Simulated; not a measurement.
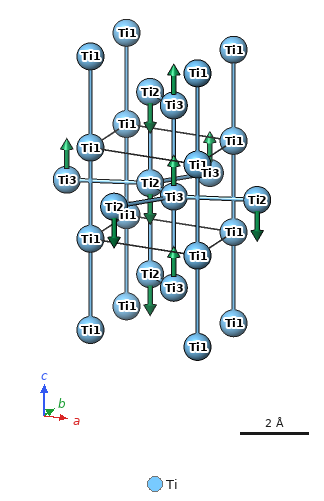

Normal modes of a crystal of Ti relaxed at 3 GPa, space group P6/mmm (No. 191), at the zone centre. The optical levels lie at 125, 190 (×2), 195 (×2), 224 cm⁻¹. One mode is drawn. The green arrows give the relative displacements of the atoms. Style: ball-and-stick. Shown: the cell of the calculation, slightly off an axis.

Level of theory: DFT LDA, scalar-relativistic, plane waves, PAW. Set-up: plane-wave cutoff 420 eV; k-point mesh 12 × 12 × 14; occupations fermi dirac; smearing width 0.15 eV; target pressure 3 GPa; no spin polarisation.

The frequencies depend somewhat on the k-mesh and the smearing.

**To which level does it belong?**

The level at 125 cm⁻¹. This is the B₁g mode, the lowest optical level, silent by symmetry (neither infrared- nor Raman-active). The Ti (1a) atoms stay at rest; all motion is along c; atoms of one kind move against one another, with no net shift of their sublattice.

The LDA phonon run behind this took 4.3 min of wall time on one thread of AMD EPYC 7R43 (Zen 3), with a peak memory of 1.6 GiB. The host was shared with other jobs. The program was a development build.
